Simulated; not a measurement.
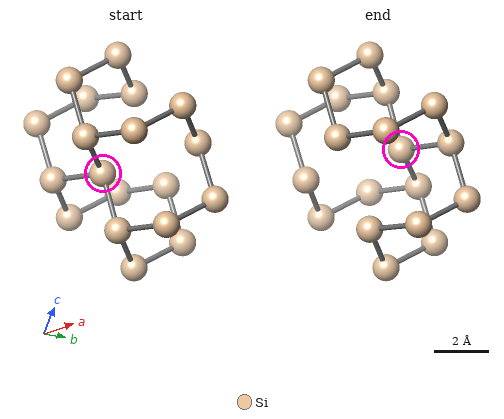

The two relaxed end points of a path for a defect cell of composition Si with a Si vacancy (15 atoms in the cell). Style: ball-and-stick. Shown: the atoms within 4.1 Å of the middle of the path, from a free direction. The moving atom is ringed, with any periodic copies. Bonds to atoms that aren't drawn are left out.

Theory: DFT, PAW plane waves, PBE.

The input:
```yaml
crystal:
  lattice:
    - [0.0, 5.417612, 5.417612]
    - [5.417612, 0.0, 5.417612]
    - [5.417612, 5.417612, 0.0]
  atoms:
    - { symbol: Si, position: [-0.00320246, -0.00242566, 0.00335988] }
    - { symbol: Si, position: [0.13061588, 0.12403607, 0.12252033] }
    - { symbol: Si, position: [0.00091535, 0.00195491, 0.49992456] }
    - { symbol: Si, position: [0.12388682, 0.12517863, 0.62630312] }
    - { symbol: Si, position: [0.00077769, 0.51041619, -0.00047729] }
    - { symbol: Si, position: [0.12487187, 0.62386608, 0.12511793] }
    - { symbol: Si, position: [0.00147269, 0.50326952, 0.50409137] }
    - { symbol: Si, position: [0.11970717, 0.62178951, 0.62897046] }
    - { symbol: Si, position: [0.49865967, 0.00449176, -0.00119581] }
    - { symbol: Si, position: [0.62206865, 0.12340547, 0.12762575] }
    - { symbol: Si, position: [0.49743754, 0.00656401, 0.49926166] }
    - { symbol: Si, position: [0.62081734, 0.1257241, 0.62702072] }
    - { symbol: Si, position: [0.49749561, 0.50080369, 0.00113638] }
    - { symbol: Si, position: [0.62636952, 0.62380128, 0.12432145] }
    - { symbol: Si, position: [0.50437041, 0.49448344, 0.50276112] }
kpoints:
  mp_grid: { grid: [2, 2, 2] }
magnetization:
  spin_polarized: false
scf:
  occupations: { method: gaussian, width: 0.1 }
hamiltonian:
  pseudopotentials: { kind: paw }
  xc: pbe
basis:
  ecutwfc: 420
neb:
  images: 3
  relax_end_points: true
  climbing: true
  f_tol: 0.1
  max_iterations: 40
  order_check: false
  final_atoms:
    - { symbol: Si, position: [-0.00320246, -0.00242566, 0.00335988] }
    - { symbol: Si, position: [0.13061588, 0.12403607, 0.12252033] }
    - { symbol: Si, position: [0.00091535, 0.00195491, 0.49992456] }
    - { symbol: Si, position: [0.12388682, 0.12517863, 0.62630312] }
    - { symbol: Si, position: [0.00077769, 0.51041619, -0.00047729] }
    - { symbol: Si, position: [0.12487187, 0.62386608, 0.12511793] }
    - { symbol: Si, position: [0.00147269, 0.50326952, 0.50409137] }
    - { symbol: Si, position: [0.11970717, 0.62178951, 0.62897046] }
    - { symbol: Si, position: [0.49865967, 0.00449176, -0.00119581] }
    - { symbol: Si, position: [0.62206865, 0.12340547, 0.12762575] }
    - { symbol: Si, position: [0.49743754, 0.00656401, 0.49926166] }
    - { symbol: Si, position: [0.62081734, 0.1257241, 0.62702072] }
    - { symbol: Si, position: [0.49749561, 0.50080369, 0.00113638] }
    - { symbol: Si, position: [0.62636952, 0.62380128, 0.12432145] }
    - { symbol: Si, position: [0.62152008, 0.62459466, 0.6308696] }
```

Run as
```bash
dft run input.yaml --threads 4 --pin off --max-ram 8192MiB --backend cpu --events-out ev --progress --plain --runs-dir out
```

**Predict the minimum-energy path and its barrier.**

The barrier is about 0.78 eV in both directions, with image 2 at the top; the ends have the same energy. It is a vacancy jump: a nearby atom moves into the empty site and leaves its own site empty. A Si atom travels furthest, 2.26 Å from end to end, along [1 1 1], on a straight line. At the highest image its nearest neighbour (Si) is 2.89 Å away, against 2.36 Å at the start, and the surrounding atoms stand up to 0.05 Å off the mean of their end positions. Breaking: 3 Si–Si (2.36 → 3.75–3.76 Å). Forming: 3 Si–Si (3.75–3.76 → 2.36 Å). The band converged in 3 iterations. The largest component of the band force went from 0.54 to 0.033 eV/Å. The climbing image converged on the top of the path. Its curvatures weren't checked. The force threshold of 0.1 eV/Å is loose, so the barrier is approximate.

Energies of the converged images:

```json
{"image": "0", "path (Å)": "0.00", "E (eV)": "0.000"}
{"image": "1", "path (Å)": "0.60", "E (eV)": "0.180"}
{"image": "2", "path (Å)": "1.19", "E (eV)": "0.785"}
{"image": "3", "path (Å)": "1.79", "E (eV)": "0.179"}
{"image": "4", "path (Å)": "2.39", "E (eV)": "0.000"}
```

The geometry at the top of the path:

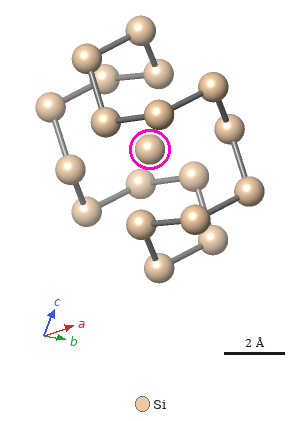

Limits of the set-up: the k-point mesh is coarse for a cell with partly filled bands; the periodic images lie only 7.7 Å apart, so the values are limited by the cell's size.

Cost: 37 s on 4 threads of Arm Neoverse V1 (shared host), peak memory 1.1 GiB.
